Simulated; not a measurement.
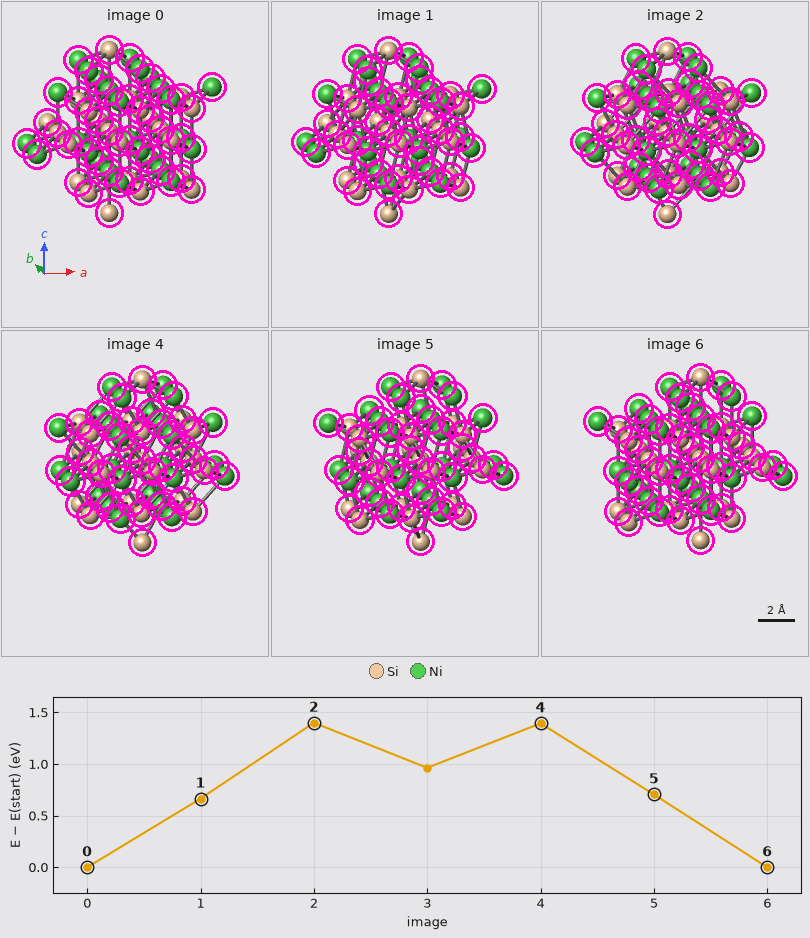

A nudged-elastic-band calculation for a 4-atom cell of SiNi (set up in Pmmn). Images are numbered from 0 (start) to 6 (end). The picture is a ball-and-stick view of the atoms within 5.1 Å of the middle of the path, seen slightly off an axis. The atoms that move most are ringed. Bonds to atoms that aren't drawn are left out.

These are results of DFT, LDA, PAW with the program's default frozen-core files, scalar-relativistic, not measurements. Run with plane-wave cutoff 420 eV; k-point mesh 8 × 7 × 5; Fermi-Dirac smearing 0.05 eV; 5 movable images; climbing image.

Q: What happens along the path, and what is the barrier?

A: The two ends have the same energy, and the highest point, image 2, lies 1.40 eV above the start. The profile has 2 maxima (images 2, 4) with a dip at image 3 (+0.96 eV), so the process runs in steps. The path has more than one stage, and so few images may leave a stage unresolved. A Si atom travels furthest, 2.94 Å from end to end, along +a, on a path that bends up to 0.11 Å away from the straight line. It doesn't move alone: Ni (2.94 Å) moves with it. The band converged in 17 iterations. The largest component of the band force went from 2.8 to 0.022 eV/Å. The climbing image converged on the top of the path.

The run took 8.5 min on 4 threads of AMD EPYC 7R43 64-Core Processor (Zen 3) (shared host), peak memory 1.5 GiB.
